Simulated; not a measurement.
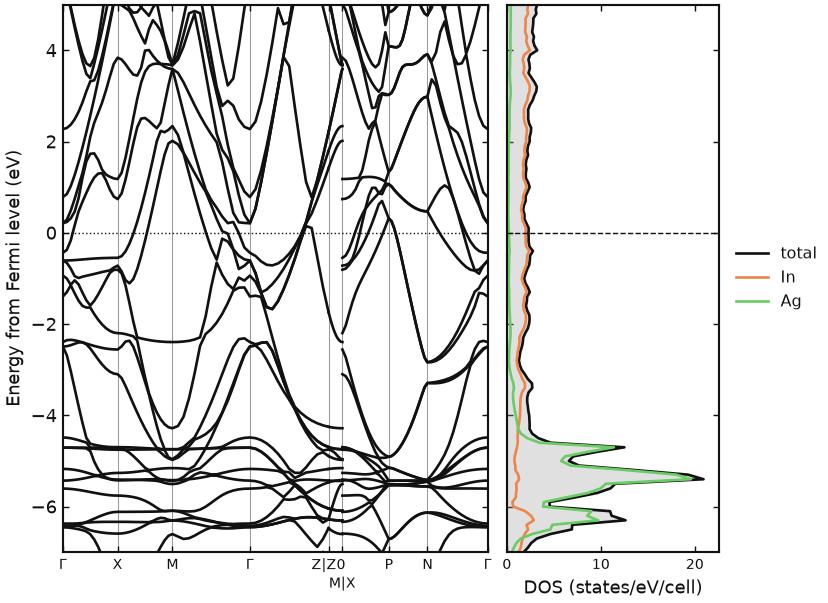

Band structure and density of states. Energies are counted from the Fermi level. The partial curves are projected on Löwdin-orthogonalised atomic shells.

Q: Which Bravais lattice do the labels of the path belong to?

A: A body-centred tetragonal lattice: the path Γ–X–M–Γ–Z|Z0–M|X–P–N–Γ runs through the special points of its Brillouin zone.

Structure: In₂Ag, space group I4/mcm, 6 atoms in the cell.

Method: DFT r2SCAN, scalar-relativistic, plane waves, PAW, no spin polarisation, 8×8×8 k mesh, Gaussian smearing of 0.1 eV.

Q: Metal, semiconductor or insulator?

A: A metal: 5 bands cross the Fermi level along this path.

Q: Which levels at P lie nearest to the Fermi level?

A: At P the nearest levels lie 4.91 eV below and 0.32 eV above the Fermi level.

The r2SCAN single point behind this (6 atoms in its input) took 4.3 min of wall time on one thread of Arm Neoverse V1, with a peak memory of 1.3 GiB. The host was shared with other jobs. The program was a development build.
